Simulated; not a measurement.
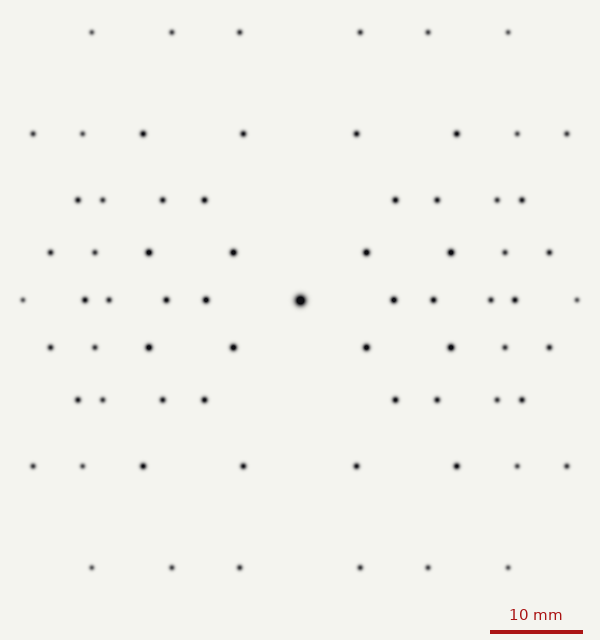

Simulated X-ray rotation photograph: Mo Kα radiation (λ = 0.7107 Å), cylindrical film of radius 28.65 mm unrolled, rotation axis vertical and normal to the beam, kinematic intensities without Lorentz or polarisation factors, the film spanning ±63° about the beam; spots down to d = 0.67 Å.

Q: Measure the layer lines and find the identity period along the axis.

A: The first layer line lies 5.2 mm from the equator, so tan ν = 0.182, sin ν = 0.179 and the period is λ/sin ν = 3.97 Å. Further lines follow at 11.0, 18.2, 29.4 mm.

The crystal is Pt, space group Fm-3m (No. 225), a = 3.97 Å. Structure: coordinates from a relaxation with the program, DFT PBE, scalar-relativistic, plane waves, PAW.

Q: About which axis was it rotated?

A: About [001] (or an equivalent direction), whose length in the conventional cell is 3.970 Å.

The PBE cell relaxation behind this took 12 s of wall time on one thread (processor not recorded). The program was a development build.
